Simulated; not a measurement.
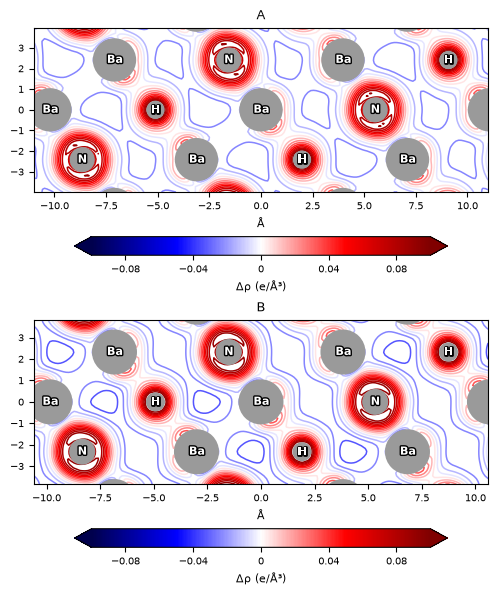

Ba$_{2}$HN: deformation density on the (110) plane of the conventional cell at two volumes, with the same fractional coordinates and one colour scale. Grey discs cover the cores.

Space group R-3m; not relaxed (largest force 0.3 eV/Å).

Level of theory: DFT LDA, scalar-relativistic, plane waves, PAW.

> Which panel is the larger cell, by how much, and what changes?

A is the larger cell: A has 112 % of the volume of B.
- From B to A, Ba–N goes from 2.77 to 2.87 Å, and Δρ at its midpoint stays at +0.03 e/Å³.
- From B to A, Ba–H goes from 3.01 to 3.13 Å, and Δρ at its midpoint from +0.009 to +0.005 e/Å³.
- The pressure is −3.3 GPa in B and −6.8 GPa in A.
- Bader charges in B: Ba +1.22, H −0.72 and N −1.72 e; in A: Ba +1.24, H −0.73 and N −1.74 e.
- The rearranged charge is 0.27 e an atom in B and 0.27 e in A.
- The scaled cell isn't relaxed: forces reach 0.8 eV/Å.

Timing: of two timed runs behind this (inputs of 4 atoms), the shorter took 65 s of wall time and the longer 69 s, on one thread of Arm Neoverse N1. The hosts were shared, so the times are rough. The program was a development build.
